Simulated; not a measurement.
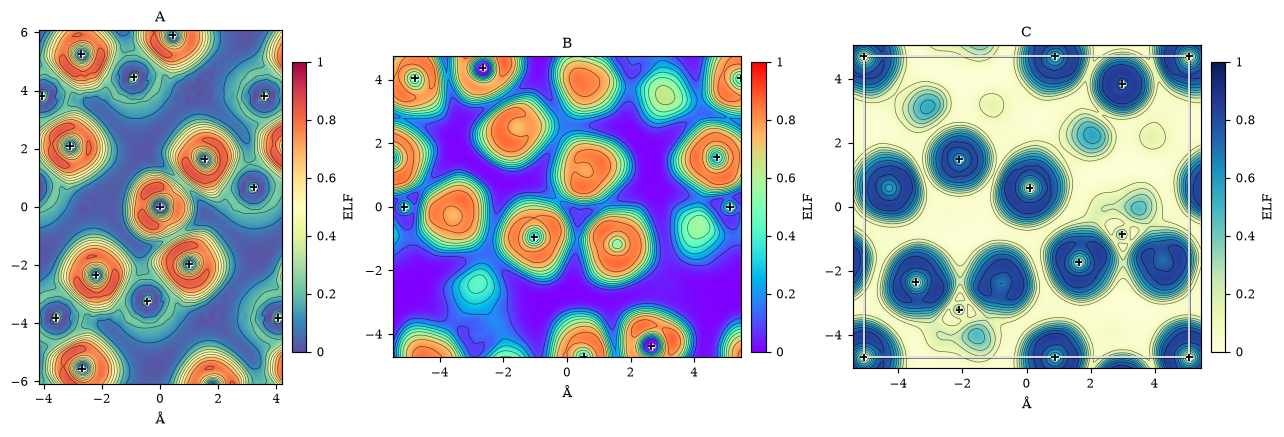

The electron localisation function of 3 systems, each on a plane through atoms (crosses mark nuclei in the plane).

These are results of DFT PBE+U, scalar-relativistic, plane waves, PAW, not measurements.

System 1: EuSi7O16 (cell with a defect), the (111) plane of the calculation cell. Hubbard U of 6 eV on Eu f only; spin-polarised.

```
Eu Si O
1.0
    -5.02630    5.02630    0.00000
     5.02630    5.02630    0.00000
     0.00000    0.00000   -7.37174
Eu Si O
1 7 16
Direct
  0.50000 0.00000 0.50061
  0.00000 0.00000 0.07943
  0.00000 0.50000 0.49975
  0.50000 0.50000 0.92093
  0.71468 0.30012 0.23089
  0.19969 0.21537 0.76922
  0.28532 0.69988 0.23089
  0.80031 0.78463 0.76922
  0.51900 0.24514 0.32628
  0.09830 0.16913 0.96263
  0.17153 0.55838 0.36645
  0.60673 0.65838 0.79664
  0.66955 0.40207 0.03740
  0.05813 0.32899 0.63386
  0.15824 0.89302 0.20350
  0.74628 0.98006 0.67277
  0.84176 0.10698 0.20350
  0.25372 0.01994 0.67277
  0.33045 0.59793 0.03740
  0.94187 0.67101 0.63386
  0.82847 0.44162 0.36645
  0.39327 0.34162 0.79664
  0.48100 0.75486 0.32628
  0.90170 0.83087 0.96263
```

System 2: YbHf5Si6O24 (cell with a defect), the (110) plane of the calculation cell. Hubbard U of 6 eV on Yb f only; spin-polarised.

```yaml
crystal:
  lattice:
    - [6.64491, 0.00000, 0.00000]
    - [0.00000, -6.64491, 0.00000]
    - [-3.32245, 3.32245, -9.02242]
  atoms:
    - { symbol: Yb, position: [0.00000, 0.00000, 0.00000] }
    - { symbol: Hf, position: [0.33357, 0.33357, 0.66714] }
    - { symbol: Hf, position: [0.66643, 0.66643, 0.33286] }
    - { symbol: Hf, position: [0.25000, 0.75000, 0.50000] }
    - { symbol: Hf, position: [0.58297, 0.08297, 0.16594] }
    - { symbol: Hf, position: [0.91703, 0.41703, 0.83406] }
    - { symbol: Si, position: [0.75000, 0.25000, 0.50000] }
    - { symbol: Si, position: [0.08366, 0.58366, 0.16733] }
    - { symbol: Si, position: [0.41634, 0.91634, 0.83267] }
    - { symbol: Si, position: [0.16805, 0.16805, 0.33610] }
    - { symbol: Si, position: [0.50000, 0.50000, 0.00000] }
    - { symbol: Si, position: [0.83195, 0.83195, 0.66390] }
    - { symbol: O, position: [0.88743, 0.07912, 0.77655] }
    - { symbol: O, position: [0.22840, 0.41301, 0.45614] }
    - { symbol: O, position: [0.56034, 0.74420, 0.12099] }
    - { symbol: O, position: [0.99535, 0.30937, 0.61893] }
    - { symbol: O, position: [0.32812, 0.64435, 0.28801] }
    - { symbol: O, position: [0.65620, 0.97607, 0.95436] }
    - { symbol: O, position: [0.62358, 0.30956, 0.61893] }
    - { symbol: O, position: [0.95989, 0.64366, 0.28801] }
    - { symbol: O, position: [0.29815, 0.97829, 0.95436] }
    - { symbol: O, position: [0.22774, 0.04313, 0.45614] }
    - { symbol: O, position: [0.56065, 0.37679, 0.12099] }
    - { symbol: O, position: [0.88912, 0.69743, 0.77655] }
    - { symbol: O, position: [0.58699, 0.77160, 0.54386] }
    - { symbol: O, position: [0.92088, 0.11257, 0.22346] }
    - { symbol: O, position: [0.25579, 0.43966, 0.87901] }
    - { symbol: O, position: [0.69064, 0.00465, 0.38107] }
    - { symbol: O, position: [0.02393, 0.34379, 0.04564] }
    - { symbol: O, position: [0.35565, 0.67188, 0.71199] }
    - { symbol: O, position: [0.69044, 0.37642, 0.38107] }
    - { symbol: O, position: [0.02171, 0.70184, 0.04564] }
    - { symbol: O, position: [0.35634, 0.04011, 0.71199] }
    - { symbol: O, position: [0.30257, 0.11088, 0.22346] }
    - { symbol: O, position: [0.62321, 0.43935, 0.87901] }
    - { symbol: O, position: [0.95687, 0.77226, 0.54386] }
```

System 3: EuGa17N18 (cell with a defect), the (101̄) plane of the calculation cell. Hubbard U of 6 eV on Eu f only; spin-polarised.

```cif
data_structure
_symmetry_space_group_name_H-M 'P 1'
_symmetry_Int_Tables_number 1
_cell_length_a 7.6527
_cell_length_b 7.6527
_cell_length_c 7.6527
_cell_angle_alpha 78.223
_cell_angle_beta 78.223
_cell_angle_gamma 78.223
_cell_volume 423.28
loop_
_atom_site_label
_atom_site_type_symbol
_atom_site_fract_x
_atom_site_fract_y
_atom_site_fract_z
_atom_site_occupancy
Eu1 Eu 0.38846 0.38846 0.72179 1
Ga1 Ga 0.38607 0.72611 0.38599 1
Ga2 Ga 0.72611 0.05265 0.71940 1
Ga3 Ga 0.38607 0.05265 0.05945 1
Ga4 Ga 0.72611 0.38607 0.38599 1
Ga5 Ga 0.05265 0.72611 0.71940 1
Ga6 Ga 0.72141 0.72141 0.05474 1
Ga7 Ga 0.05521 0.05521 0.38854 1
Ga8 Ga 0.05265 0.38607 0.05945 1
Ga9 Ga 0.44688 0.78451 0.78021 1
Ga10 Ga 0.44697 0.10489 0.43823 1
Ga11 Ga 0.78451 0.44688 0.78021 1
Ga12 Ga 0.44688 0.44688 0.11784 1
Ga13 Ga 0.77715 0.77715 0.44386 1
Ga14 Ga 0.10489 0.10489 0.78030 1
Ga15 Ga 0.77715 0.11052 0.11048 1
Ga16 Ga 0.10489 0.44697 0.43823 1
Ga17 Ga 0.11052 0.77715 0.11048 1
N1 N 0.53072 0.53072 0.86406 1
N2 N 0.51354 0.84382 0.51522 1
N3 N 0.84382 0.18188 0.84688 1
N4 N 0.51354 0.18188 0.17716 1
N5 N 0.84382 0.51354 0.51522 1
N6 N 0.18188 0.84382 0.84688 1
N7 N 0.84744 0.84744 0.18078 1
N8 N 0.18287 0.18287 0.51620 1
N9 N 0.18188 0.51354 0.17716 1
N10 N 0.21640 0.58998 0.54974 1
N11 N 0.23566 0.90312 0.23646 1
N12 N 0.58998 0.21640 0.54974 1
N13 N 0.21640 0.21640 0.92332 1
N14 N 0.57117 0.57117 0.24216 1
N15 N 0.90312 0.90312 0.56899 1
N16 N 0.57117 0.90883 0.90451 1
N17 N 0.90312 0.23566 0.23646 1
N18 N 0.90883 0.57117 0.90451 1
```

Match each panel to its system.

Panel A is system 3, EuGa17N18: the plane holds Eu, Ga and N. Ga–N (1.94 Å): the ELF peaks at about 0.85 in the valence shell of N, 0.7 Å from its nucleus, and is about 0.45 at the midpoint. Panel B is system 1, EuSi7O16: the plane holds Eu, Si and O. Si–O (1.62 Å): the ELF peaks at about 0.85 between the atoms: a polar covalent bond. Panel C is system 2, YbHf5Si6O24: the plane holds Yb, Hf, Si and O. Si–O (1.64 Å): the ELF peaks at about 0.85 between the atoms.

Run times: 3 timed runs behind this (PBE+U relaxation; inputs of 24 to 36 atoms) took 70 s to 2.9 min of wall time each, on 8 threads of Arm Neoverse V1 or Arm Neoverse V2. Launch command: `dft run input.yaml --threads 8 --pin off --max-ram 16384MiB --backend cpu --events-out ev --progress --plain --runs-dir out`. The hosts were shared, and the program was a development build.
